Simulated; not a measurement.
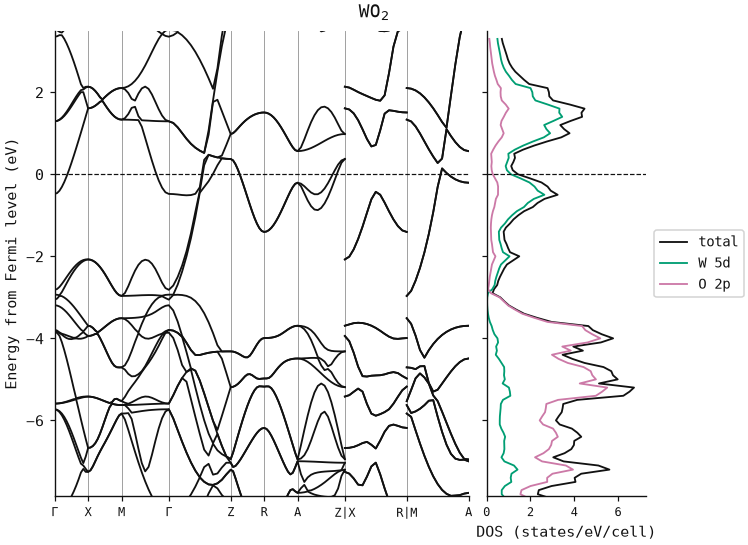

Band structure and density of states. Energies are counted from the Fermi level. The partial curves are projected on Löwdin-orthogonalised atomic shells.

System: WO2, space group P4_2/mnm (No. 136), 6 atoms in the cell.

Method: DFT PBE, scalar-relativistic, plane waves, PAW, no spin polarisation, 8×8×14 k mesh, 420 eV cutoff, Gaussian smearing of 0.1 eV.

Question: Is there a gap at the Fermi level?

Answer: A metal: 3 bands cross the Fermi level along this path.

Question: What is the density of states at the Fermi level?

Answer: The density of states at the Fermi level isn't well fixed here: it changes fast, and within 0.3 eV it runs from 1.1 to 2.8 per eV and cell.

Spin-orbit coupling is left out, which matters for W.

Time and hardware: a run of the PBE single point behind this (6 atoms in its input) took 2.1 min of wall time on one thread of Arm Neoverse V1. The host was shared, so the time is rough. The program was a development build.
